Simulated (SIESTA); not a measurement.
# Energy of CuWO$_{4}$ along an even scaling of the cell

System: CuWO$_{4}$ (P-1, 12 atoms in the cell).
Method: Kohn-Sham DFT of a periodic cell, LDA, PseudoDojo 0.4 standard, converted to PSML, no spin polarisation (SIESTA 5.4.2).

The 7 runs differ only in the geometry, by an even scaling of the cell at fixed fractional positions. The structure derives from an entry of the Crystallography Open Database.

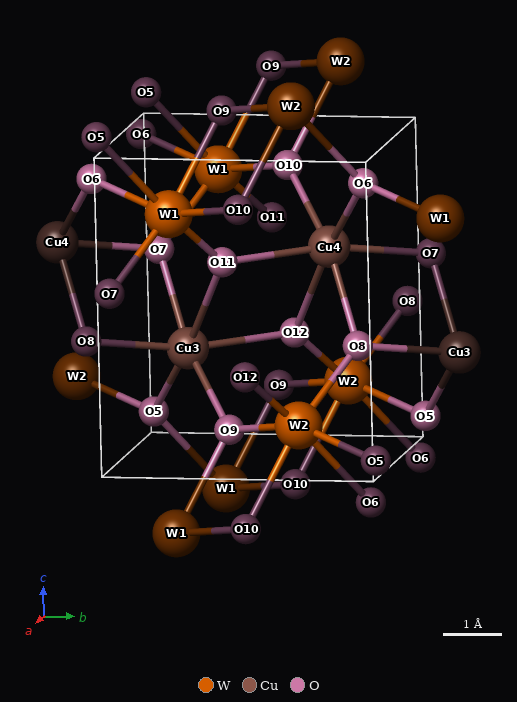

Figure 1. The structure of run 4 (ball-and-stick view of the cell of the calculation, seen slightly off an axis; neighbours outside the cell are drawn fainter; atoms are numbered from 1 in the order of the input). An atom can appear more than once, as a periodic image.

### Input of run 4
```
SystemName                      CuWO4
SystemLabel                     CuWO4
NumberOfSpecies                 3
NumberOfAtoms                   12
%block ChemicalSpeciesLabel
  1  74 W
  2  29 Cu
  3   8 O
%endblock ChemicalSpeciesLabel

LatticeConstant                 1.0 Ang
%block LatticeVectors
     4.6964000000     0.0000000000     0.0000000000
     0.2074845662     4.8691813598     0.0000000000
     0.7315390857     0.1347758051     5.7810405412
%endblock LatticeVectors
AtomicCoordinatesFormat         Fractional
%block AtomicCoordinatesAndAtomicSpecies
     0.9834000000     0.2670000000     0.8255000000  1  W
     0.0166000000     0.7330000000     0.1745000000  1  W
     0.5038000000     0.2362000000     0.3379000000  2  Cu
     0.4962000000     0.7638000000     0.6621000000  2  Cu
     0.2155000000     0.0512000000     0.0964000000  3  O
     0.7845000000     0.9488000000     0.9036000000  3  O
     0.2707000000     0.0956000000     0.6141000000  3  O
     0.7293000000     0.9044000000     0.3859000000  3  O
     0.7757000000     0.4324000000     0.1231000000  3  O
     0.2243000000     0.5676000000     0.8769000000  3  O
     0.7519000000     0.4171000000     0.6444000000  3  O
     0.2481000000     0.5829000000     0.3556000000  3  O
%endblock AtomicCoordinatesAndAtomicSpecies

%block kgrid.MonkhorstPack
    4   0   0  0.0
    0   4   0  0.0
    0   0   4  0.0
%endblock kgrid.MonkhorstPack
XC.Functional                   LDA
XC.Authors                      PW92
PAO.BasisSize                   DZP
PAO.EnergyShift                 0.003 Ry
Mesh.Cutoff                     800 Ry
OccupationFunction              FD
ElectronicTemperature           0.05 eV
MaxSCFIterations                120
SCF.MustConverge                false
SCF.Mixer.Method                Pulay
SCF.Mixer.Weight                0.25
SCF.Mixer.History               8
SCF.DM.Tolerance                5.0e-05
SCF.H.Tolerance                 1.0e-03 eV
WriteForces                     true
Charge.Mulliken                 end
%block PAO.Basis
  W 5
  n=5 0 2
    3.045 0.000
  n=6 0 2
    7.565 0.000
  n=5 1 2
    3.655 0.000
  n=6 1 1
    7.565
  n=5 2 2
    6.615 0.000
  Cu 5
  n=3 0 2
    2.379 0.000
  n=4 0 2
    7.181 0.000
  n=3 1 2
    2.662 0.000
  n=4 1 1
    7.181
  n=3 2 2
    4.908 0.000
%endblock PAO.Basis
```

Command:
```bash
siesta CuWO4.fdf > CuWO4.out 2>&1
```

Run 2 differs from it as follows:
```diff
-     4.6964000000     0.0000000000     0.0000000000
-     0.2074845662     4.8691813598     0.0000000000
-     0.7315390857     0.1347758051     5.7810405412
+     4.6329273544     0.0000000000     0.0000000000
+     0.2046803770     4.8033735447     0.0000000000
+     0.7216522104     0.1329542871     5.7029087940
```

### Results, with one run withheld

```tsv
run	volume per atom (Å³)	free energy per atom, from the lowest run given (meV)	pressure (GPa)
1	10.356	34.03	17.51
2	10.576	?	?
3	10.796	3.47	5.19
4	11.017	0.00	−0.03
5	11.237	3.32	−4.70
6	11.457	12.72	−8.87
7	11.678	27.55	−12.62
```

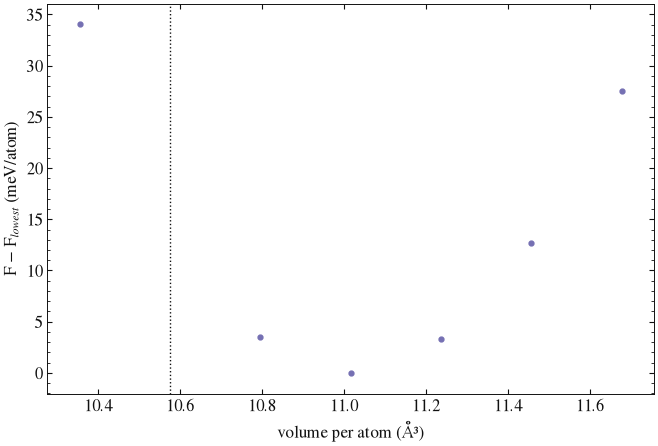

Figure 2. Free energy per atom of the runs given; the dotted line marks run 2.

Fit the runs given and predict run 2.

A cubic polynomial in V^(−2/3) (the Birch–Murnaghan form), fitted to the 6 runs given, misses them by at most 0.01 meV per atom. With x = V^(−2/3) − 0.20126 Å⁻², it reads F = 0.25834 − 692.94 x + 4.6577e+05 x² + 7.5058e+05 x³ (meV per atom). At run 2 it gives 14.51 meV per atom, and the run itself gives 14.52. The slope of the fit gives a pressure −dF/dV of 11.01 GPa there, and the run prints 11.00 GPa. The fit has its minimum at 11.014 Å³ per atom, where V d²F/dV² gives 247 GPa. Cell shape and fractional positions are held, so this is the stiffness under even scaling; the relaxed bulk modulus wasn't computed.

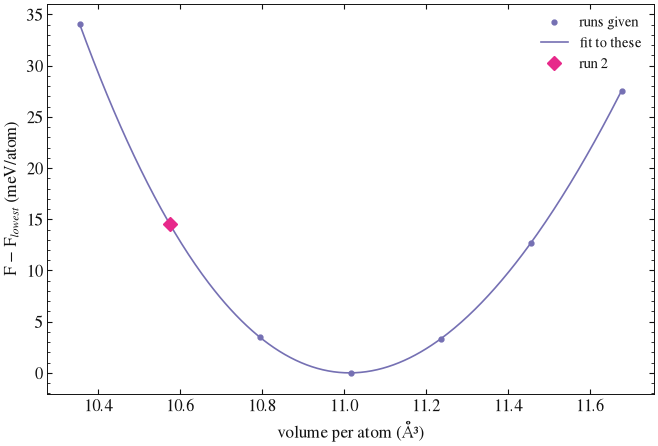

Figure 3. The fit and the withheld run.

### Some lines of the output (run 2)
```
[...]
outcell: Cell volume (Ang**3)        :    126.9107
stepf: Fermi-Dirac step function
siesta: Etot    =    -17735.722886
siesta: FreeEng =    -17735.855432
        iscf     Eharris(eV)        E_KS(eV)     FreeEng(eV)     dDmax    Ef(eV) dHmax(eV)
siesta: E_KS(eV) =           -18032.4445
siesta: E_KS - E_eggbox =    -18032.4445
siesta: Etot    =    -18032.444466
siesta: FreeEng =    -18032.488427
siesta:         Fermi =      -5.696901
siesta: Cell volume =        126.910711 Ang**3
    Orbital volume contribution        =           6.094641 eV
```

Notes: Points of doubt noted for this run: mulliken charges of long orbitals. The run has no spin polarisation, so a magnetic state may lie lower. Spin–orbit coupling is left out, which matters for W. With a small basis of atomic orbitals these values can differ much from converged plane-wave results.

Time and hardware: 7 timed runs behind this (LDA single point; inputs of 12 atoms) took 2.9 to 3.2 min of wall time each (median 3 min), on one thread of Arm Neoverse V2. Launch command of the longest: `siesta < CuWO4.fdf > CuWO4.out 2>&1`. The hosts were shared with other jobs, which can slow a run.
